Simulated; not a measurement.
# Molecular dynamics, with input and output: Si₂N₂O (part 2 of 2)

The same run, continued: Si₂N₂O (Cmc2₁, 10 atoms in the cell); DFT with PBE, PAW plane waves, no spin polarisation; cutoff 420 eV, 3×3×3 k-mesh, cold smearing of 0.15 eV. The structure derives from an entry of the Crystallography Open Database.

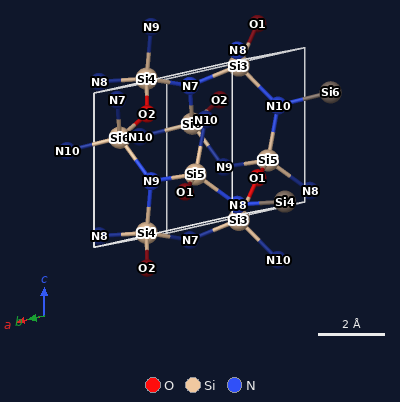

Fig. 1: The geometry at step 12 of the log (ball-and-stick view of the reduced cell, seen at an oblique angle; neighbours outside the cell are drawn fainter; atoms are numbered from 1 in the order of the input).

## Trajectory as extended XYZ, continued
```
10
Lattice="4.3810 2.6998 0.0000 4.3810 -2.6998 0.0000 0.0000 0.0000 -4.7776" Properties=species:S:1:pos:R:3:forces:R:3 step=4 time_fs=4.0 energy=-5224.75054 temperature=257.5
O     4.3914   -1.5214   -3.6883   -0.6077  -0.0904   0.3057
O     4.3809    1.5401   -1.3022    0.0059  -0.1635   0.2133
Si    1.5792    0.8069   -3.3481   -2.0587   0.2768  -0.2611
Si    7.1992   -0.8055   -0.9801    1.2314   0.0172  -0.0824
Si    7.1794    0.7840   -3.3735    2.0292   1.0997  -0.6123
Si    1.5554   -0.8076   -0.9518   -0.9180   0.0521  -1.3531
N     1.8874    0.7035   -1.7034   -0.3166  -0.7518   0.3626
N     6.8879   -0.7158   -4.0936    0.4267   0.6194  -0.3492
N     6.8630    0.6861   -1.7374   -0.1939   0.1179   1.2141
N     1.8822   -0.6658   -4.1019    0.4016  -1.1775   0.5625
10
Lattice="4.3810 2.6998 0.0000 4.3810 -2.6998 0.0000 0.0000 0.0000 -4.7776" Properties=species:S:1:pos:R:3:forces:R:3 step=5 time_fs=5.0 energy=-5224.72943 temperature=230.6
O     4.3928   -1.5195   -3.6908   -0.7039  -0.1101   0.3160
O     4.3806    1.5434   -1.3050    0.0038  -0.2116   0.2018
Si    1.5797    0.8106   -3.3463   -2.1518   0.0758  -0.1015
Si    7.2017   -0.8093   -0.9822    1.1149   0.2298   0.0300
Si    7.1771    0.7812   -3.3782    2.0933   1.1888  -0.5078
Si    1.5513   -0.8114   -0.9481   -0.7653   0.2044  -1.4624
N     1.8864    0.7060   -1.6975   -0.4347  -0.9260   0.2045
N     6.8906   -0.7230   -4.0897    0.5880   0.8339  -0.5750
N     6.8595    0.6873   -1.7412   -0.1543  -0.0136   1.3189
N     1.8810   -0.6634   -4.1006    0.4100  -1.2714   0.5755
10
Lattice="4.3810 2.6998 0.0000 4.3810 -2.6998 0.0000 0.0000 0.0000 -4.7776" Properties=species:S:1:pos:R:3:forces:R:3 step=6 time_fs=6.0 energy=-5224.71144 temperature=206.5
O     4.3930   -1.5176   -3.6930   -0.7423  -0.1224   0.3178
O     4.3797    1.5465   -1.3073    0.0126  -0.2686   0.1808
Si    1.5794    0.8142   -3.3449   -2.2198  -0.1084   0.0468
Si    7.2043   -0.8133   -0.9840    0.9743   0.4329   0.1191
Si    7.1756    0.7788   -3.3834    2.1146   1.2551  -0.3545
Si    1.5465   -0.8146   -0.9449   -0.5878   0.3105  -1.5456
N     1.8848    0.7076   -1.6919   -0.5365  -1.0547   0.0436
N     6.8936   -0.7294   -4.0865    0.7153   1.0022  -0.7544
N     6.8567    0.6882   -1.7441   -0.1243  -0.1214   1.3772
N     1.8799   -0.6618   -4.0991    0.3938  -1.3252   0.5693
10
Lattice="4.3810 2.6998 0.0000 4.3810 -2.6998 0.0000 0.0000 0.0000 -4.7776" Properties=species:S:1:pos:R:3:forces:R:3 step=7 time_fs=7.0 energy=-5224.69959 temperature=198.0
O     4.3921   -1.5152   -3.6948   -0.7247  -0.1261   0.3141
O     4.3784    1.5494   -1.3096    0.0460  -0.3300   0.1516
Si    1.5782    0.8176   -3.3432   -2.2488  -0.2575   0.1453
Si    7.2071   -0.8167   -0.9857    0.8094   0.5991   0.1875
Si    7.1747    0.7771   -3.3887    2.1053   1.2958  -0.1730
Si    1.5413   -0.8177   -0.9423   -0.4010   0.3941  -1.5860
N     1.8828    0.7086   -1.6866   -0.6178  -1.1415  -0.0970
N     6.8977   -0.7348   -4.0842    0.7866   1.1051  -0.8715
N     6.8548    0.6889   -1.7463   -0.1054  -0.2031   1.4022
N     1.8783   -0.6611   -4.0969    0.3503  -1.3360   0.5267
10
Lattice="4.3810 2.6998 0.0000 4.3810 -2.6998 0.0000 0.0000 0.0000 -4.7776" Properties=species:S:1:pos:R:3:forces:R:3 step=8 time_fs=8.0 energy=-5224.69265 temperature=210.1
O     4.3901   -1.5127   -3.6963   -0.6431  -0.1227   0.3084
O     4.3771    1.5523   -1.3113    0.0985  -0.4005   0.1086
Si    1.5766    0.8211   -3.3412   -2.2628  -0.3844   0.2064
Si    7.2106   -0.8203   -0.9875    0.6089   0.7474   0.2466
Si    7.1745    0.7757   -3.3943    2.0641   1.3245   0.0225
Si    1.5365   -0.8210   -0.9407   -0.2099   0.4652  -1.5640
N     1.8805    0.7085   -1.6812   -0.6753  -1.1792  -0.2347
N     6.9026   -0.7395   -4.0826    0.8167   1.1600  -0.9423
N     6.8536    0.6893   -1.7481   -0.0867  -0.2862   1.4051
N     1.8763   -0.6610   -4.0940    0.2894  -1.3241   0.4433
10
Lattice="4.3810 2.6998 0.0000 4.3810 -2.6998 0.0000 0.0000 0.0000 -4.7776" Properties=species:S:1:pos:R:3:forces:R:3 step=9 time_fs=9.0 energy=-5224.69098 temperature=209.4
O     4.3877   -1.5103   -3.6978   -0.5383  -0.1107   0.3022
O     4.3764    1.5552   -1.3118    0.1286  -0.4820   0.0478
Si    1.5746    0.8246   -3.3389   -2.2470  -0.5062   0.2286
Si    7.2148   -0.8236   -0.9894    0.3630   0.8627   0.3046
Si    7.1748    0.7750   -3.3998    2.0017   1.3295   0.2297
Si    1.5318   -0.8244   -0.9397    0.0100   0.5224  -1.4715
N     1.8779    0.7071   -1.6759   -0.6898  -1.1414  -0.3513
N     6.9077   -0.7435   -4.0814    0.8220   1.1806  -0.9865
N     6.8526    0.6899   -1.7492   -0.0569  -0.3792   1.3761
N     1.8743   -0.6617   -4.0903    0.2068  -1.2758   0.3203
10
Lattice="4.3810 2.6998 0.0000 4.3810 -2.6998 0.0000 0.0000 0.0000 -4.7776" Properties=species:S:1:pos:R:3:forces:R:3 step=11 time_fs=11.0 energy=-5224.70047 temperature=223.9
O     4.3828   -1.5059   -3.7018   -0.2806  -0.0655   0.2928
O     4.3752    1.5616   -1.3113    0.1897  -0.6671  -0.1006
Si    1.5691    0.8310   -3.3334   -2.0874  -0.6734   0.1585
Si    7.2244   -0.8291   -0.9922   -0.2489   0.9873   0.3700
Si    7.1776    0.7751   -3.4101    1.8287   1.2893   0.6753
Si    1.5232   -0.8307   -0.9398    0.4482   0.5971  -1.1342
N     1.8700    0.7013   -1.6654   -0.5839  -0.8580  -0.5254
N     6.9193   -0.7479   -4.0800    0.7127   1.0421  -0.9570
N     6.8512    0.6914   -1.7491    0.0412  -0.5886   1.2238
N     1.8714   -0.6653   -4.0811   -0.0196  -1.0633  -0.0032
10
Lattice="4.3810 2.6998 0.0000 4.3810 -2.6998 0.0000 0.0000 0.0000 -4.7776" Properties=species:S:1:pos:R:3:forces:R:3 step=12 time_fs=12.0 energy=-5224.70473 temperature=233.1
O     4.3801   -1.5035   -3.7033   -0.1093  -0.0336   0.2773
O     4.3749    1.5648   -1.3112    0.2086  -0.7626  -0.1748
Si    1.5657    0.8337   -3.3306   -1.9619  -0.7355   0.1098
Si    7.2291   -0.8315   -0.9932   -0.5751   1.0185   0.3811
Si    7.1807    0.7762   -3.4155    1.6856   1.2229   0.9325
Si    1.5191   -0.8336   -0.9400    0.6659   0.6037  -0.9511
N     1.8653    0.6973   -1.6600   -0.4951  -0.6531  -0.6071
N     6.9249   -0.7492   -4.0795    0.6362   0.9420  -0.9111
N     6.8508    0.6922   -1.7482    0.0984  -0.6897   1.1125
N     1.8703   -0.6680   -4.0763   -0.1533  -0.9125  -0.1691
10
Lattice="4.3810 2.6998 0.0000 4.3810 -2.6998 0.0000 0.0000 0.0000 -4.7776" Properties=species:S:1:pos:R:3:forces:R:3 step=13 time_fs=13.0 energy=-5224.70871 temperature=247.6
O     4.3775   -1.5006   -3.7040    0.0757   0.0081   0.2544
O     4.3745    1.5681   -1.3115    0.2200  -0.8577  -0.2521
Si    1.5615    0.8359   -3.3273   -1.7775  -0.7728   0.0318
Si    7.2335   -0.8332   -0.9943   -0.8856   1.0068   0.4026
Si    7.1851    0.7777   -3.4204    1.4947   1.1183   1.1654
Si    1.5149   -0.8369   -0.9403    0.8933   0.6006  -0.7796
N     1.8609    0.6931   -1.6548   -0.4059  -0.4512  -0.6835
N     6.9311   -0.7505   -4.0794    0.5342   0.8336  -0.8265
N     6.8510    0.6918   -1.7469    0.1369  -0.7377   0.9922
N     1.8692   -0.6713   -4.0719   -0.2859  -0.7480  -0.3049
10
Lattice="4.3810 2.6998 0.0000 4.3810 -2.6998 0.0000 0.0000 0.0000 -4.7776" Properties=species:S:1:pos:R:3:forces:R:3 step=14 time_fs=14.0 energy=-5224.71157 temperature=223.5
O     4.3750   -1.4967   -3.7042    0.2669   0.0495   0.2296
O     4.3751    1.5708   -1.3119    0.1676  -0.9463  -0.3282
Si    1.5569    0.8378   -3.3238   -1.5600  -0.7961  -0.0723
Si    7.2375   -0.8343   -0.9949   -1.1404   0.9639   0.4024
Si    7.1900    0.7797   -3.4247    1.2847   0.9906   1.3874
Si    1.5109   -0.8398   -0.9406    1.1399   0.5829  -0.6251
N     1.8571    0.6891   -1.6500   -0.3165  -0.2598  -0.7482
N     6.9373   -0.7512   -4.0801    0.4133   0.7113  -0.6945
N     6.8518    0.6905   -1.7447    0.1636  -0.7411   0.8483
N     1.8682   -0.6751   -4.0683   -0.4190  -0.5549  -0.3994
10
Lattice="4.3810 2.6998 0.0000 4.3810 -2.6998 0.0000 0.0000 0.0000 -4.7776" Properties=species:S:1:pos:R:3:forces:R:3 step=15 time_fs=15.0 energy=-5224.71443 temperature=223.9
O     4.3734   -1.4926   -3.7040    0.4334   0.0921   0.1994
O     4.3765    1.5731   -1.3125    0.0624  -1.0245  -0.3980
Si    1.5520    0.8391   -3.3206   -1.2990  -0.7973  -0.1974
Si    7.2410   -0.8348   -0.9950   -1.3359   0.8950   0.3733
Si    7.1952    0.7824   -3.4289    1.0846   0.8179   1.6159
Si    1.5073   -0.8422   -0.9412    1.3843   0.5470  -0.4804
N     1.8540    0.6851   -1.6466   -0.2221  -0.0766  -0.7791
N     6.9434   -0.7511   -4.0818    0.2728   0.5670  -0.5204
N     6.8534    0.6887   -1.7415    0.1871  -0.7115   0.6693
N     1.8674   -0.6802   -4.0652   -0.5677  -0.3090  -0.4826
10
Lattice="4.3810 2.6998 0.0000 4.3810 -2.6998 0.0000 0.0000 0.0000 -4.7776" Properties=species:S:1:pos:R:3:forces:R:3 step=16 time_fs=16.0 energy=-5224.71517 temperature=248.6
O     4.3721   -1.4883   -3.7038    0.5897   0.1404   0.1624
O     4.3774    1.5751   -1.3135    0.0190  -1.0992  -0.4630
Si    1.5464    0.8394   -3.3179   -1.0010  -0.7767  -0.3371
Si    7.2444   -0.8347   -0.9954   -1.5327   0.7902   0.3521
Si    7.2008    0.7857   -3.4326    0.8812   0.5841   1.8180
Si    1.5048   -0.8440   -0.9423    1.5814   0.4723  -0.3460
N     1.8513    0.6807   -1.6446   -0.1147   0.1244  -0.7799
N     6.9498   -0.7512   -4.0840    0.1213   0.4336  -0.3236
N     6.8561    0.6864   -1.7381    0.1851  -0.6364   0.4932
N     1.8664   -0.6866   -4.0620   -0.7292  -0.0328  -0.5760
10
Lattice="4.3810 2.6998 0.0000 4.3810 -2.6998 0.0000 0.0000 0.0000 -4.7776" Properties=species:S:1:pos:R:3:forces:R:3 step=18 time_fs=18.0 energy=-5224.70086 temperature=230.0
O     4.3715   -1.4802   -3.7021    0.7991   0.2599   0.0659
O     4.3778    1.5790   -1.3160    0.0754  -1.2449  -0.5698
Si    1.5343    0.8383   -3.3131   -0.3433  -0.6833  -0.5943
Si    7.2500   -0.8338   -0.9965   -1.8789   0.5454   0.3123
Si    7.2122    0.7929   -3.4378    0.4988   0.0735   2.0992
Si    1.5015   -0.8464   -0.9446    1.8471   0.2347  -0.0996
N     1.8452    0.6708   -1.6423    0.1228   0.5713  -0.7523
N     6.9626   -0.7514   -4.0894   -0.1934   0.2054   0.1057
N     6.8660    0.6819   -1.7321    0.0873  -0.4151   0.2369
N     1.8625   -0.6996   -4.0544   -1.0149   0.4532  -0.8039
10
Lattice="4.3810 2.6998 0.0000 4.3810 -2.6998 0.0000 0.0000 0.0000 -4.7776" Properties=species:S:1:pos:R:3:forces:R:3 step=19 time_fs=19.0 energy=-5224.69039 temperature=228.5
O     4.3724   -1.4769   -3.6999    0.8373   0.3345   0.0022
O     4.3781    1.5803   -1.3181    0.1117  -1.3016  -0.6014
Si    1.5284    0.8370   -3.3115   -0.0032  -0.6136  -0.6938
Si    7.2520   -0.8328   -0.9964   -1.9783   0.3944   0.2706
Si    7.2180    0.7967   -3.4395    0.3139  -0.1667   2.2022
Si    1.5009   -0.8478   -0.9462    1.9190   0.1455   0.0125
N     1.8425    0.6670   -1.6428    0.2334   0.7427  -0.6860
N     6.9689   -0.7511   -4.0921   -0.3459   0.1123   0.3205
N     6.8718    0.6794   -1.7287    0.0258  -0.2693   0.1139
N     1.8595   -0.7050   -4.0499   -1.1137   0.6217  -0.9407
10
Lattice="4.3810 2.6998 0.0000 4.3810 -2.6998 0.0000 0.0000 0.0000 -4.7776" Properties=species:S:1:pos:R:3:forces:R:3 step=20 time_fs=20.0 energy=-5224.68044 temperature=211.8
O     4.3737   -1.4736   -3.6975    0.8435   0.4180  -0.0630
O     4.3782    1.5803   -1.3206    0.1454  -1.3356  -0.6197
Si    1.5224    0.8351   -3.3102    0.3536  -0.5201  -0.7643
Si    7.2533   -0.8316   -0.9961   -2.0204   0.2436   0.2380
Si    7.2240    0.8004   -3.4407    0.1018  -0.3627   2.2844
Si    1.5011   -0.8495   -0.9483    1.9350   0.0951   0.1272
N     1.8406    0.6642   -1.6435    0.3111   0.8618  -0.6229
N     6.9755   -0.7503   -4.0942   -0.4988   0.0132   0.5144
N     6.8765    0.6770   -1.7250   -0.0060  -0.1306  -0.0258
N     1.8556   -0.7094   -4.0454   -1.1651   0.7173  -1.0684
```

This output came from the following input.

## Input file
```yaml
crystal:
  lattice:
    - [4.380953, 2.69978, 0.0]
    - [4.380953, -2.69978, 0.0]
    - [0.0, 0.0, -4.777601]
  atoms:
    - { symbol: O, position: [0.217, 0.783, 0.77] }
    - { symbol: O, position: [0.783, 0.217, 0.27] }
    - { symbol: Si, position: [0.326, 0.032, 0.703] }
    - { symbol: Si, position: [0.674, 0.968, 0.203] }
    - { symbol: Si, position: [0.968, 0.674, 0.703] }
    - { symbol: Si, position: [0.032, 0.326, 0.203] }
    - { symbol: "N", position: [0.3419, 0.0879, 0.36] }
    - { symbol: "N", position: [0.6581, 0.9121, 0.86] }
    - { symbol: "N", position: [0.9121, 0.6581, 0.36] }
    - { symbol: "N", position: [0.0879, 0.3419, 0.86] }
kpoints:
  mp_grid: { grid: [3, 3, 3] }
magnetization:
  spin_polarized: false
scf:
  occupations: { method: cold, width: 0.15 }
hamiltonian:
  pseudopotentials: { kind: paw }
  xc: pbe
basis:
  ecutwfc: 420
md:
  timestep: 1.0
  n_steps: 20
  ensemble: nvt_langevin
  temperature: 300.0
  initial_velocities: maxwell_boltzmann
  seed: 347180
```

Command:
```bash
dft run input.yaml --threads 2 --pin off --max-ram 2560MiB --backend cpu --events-out ev --progress --plain --runs-dir out
```

## Key numbers

- outcome: finished
- mean temperature over the second half: 229 K
- trajectory: 20 steps, 20 fs
- ensemble: nvt_langevin
- temperature in the input: 300.0 K
- time step: 1.0 fs
- space group of the start (tolerance 0.01 Å): Cmc2₁ (36)
- electrons treated: 48
- potential energy (free energy of the electrons) (last step): −5224.6804 eV
- Fermi energy (last step): 8.724 eV
- largest force (length of the vector) (last step): 2.315 eV/Å
- hardware: 2 threads of Arm Neoverse N1, 98 GiB of memory available, shared host
- wall time: 73 s (CPU time 2.3 min)
- peak memory: 0.36 GiB

So short a trajectory is not equilibrated. The logged temperature at the start can lie below the typed one, since it is counted over all degrees of freedom.
